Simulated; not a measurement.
Take the following structure.

```xyz
12
Lattice="4.8321 0.0000 0.0000 0.0000 4.8321 0.0000 0.0000 0.0000 6.7131" Properties=species:S:1:pos:R:3 pbc="T T T"
Si    0.8883    0.8883    0.0000
Si    1.5277    3.3044    5.0348
Si    3.3044    1.5277    1.6783
Si    3.9438    3.9438    3.3565
O     3.0764    3.5404    4.6568
O     1.7557    1.2918    1.3003
O     3.5404    3.0764    2.0562
O     1.1243    4.1717    6.3351
O     1.2918    1.7557    5.4128
O     0.6604    3.7078    3.7345
O     4.1717    1.1243    0.3780
O     3.7078    0.6604    2.9786
```

Question: Before looking at a picture, describe the arrangement of atoms.

Answer: Chemical formula SiO2. The symmetry is that of P4_32_12 (No. 96), on a primitive tetragonal lattice. Counting shared atoms by their share gives 4 Si, 8 O, or 12 atoms. The polyhedra are SiO4 tetrahedra; they share corners. The neighbours of Si are four O in a tetrahedral arrangement at 1.61 Å. O bonds to two Si in a bent arrangement at 1.61 Å. The bonds build a three-dimensional framework.

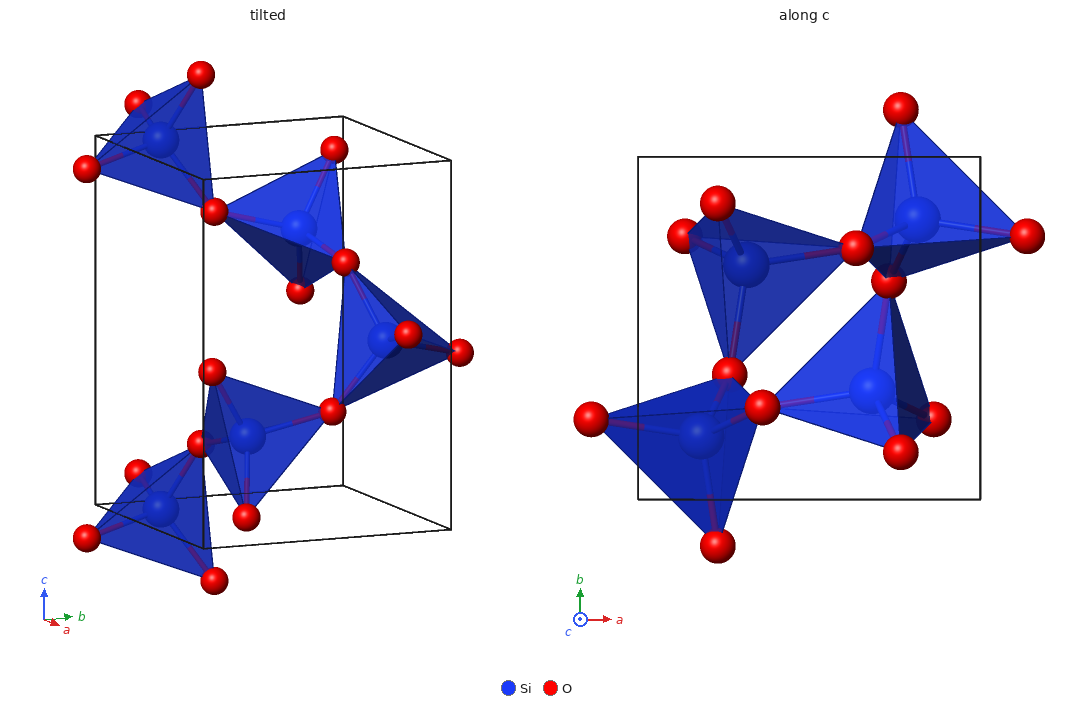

Crystal structure, polyhedral style, seen slightly off an axis and along the c axis. One conventional unit cell is framed, with atoms on its boundary repeated. Some atoms of the next cells are drawn as well.

Provenance: a structure listed in the Materials Project. Later steps of the study changed the cell or its atoms. The atoms were relaxed in a fixed cell with DFT r2SCAN, scalar-relativistic, plane waves, PAW.

Time and hardware: the r2SCAN relaxation behind this (12 atoms in its input) needed 1.9 min of wall time on 2 threads of Arm Neoverse V2, with a peak memory of 0.68 GiB. The command was `dft run input.yaml --threads 2 --pin off --max-ram 5120MiB --backend cpu --events-out ev --progress --plain --runs-dir out`. The host was shared with other jobs. The program was a development build.
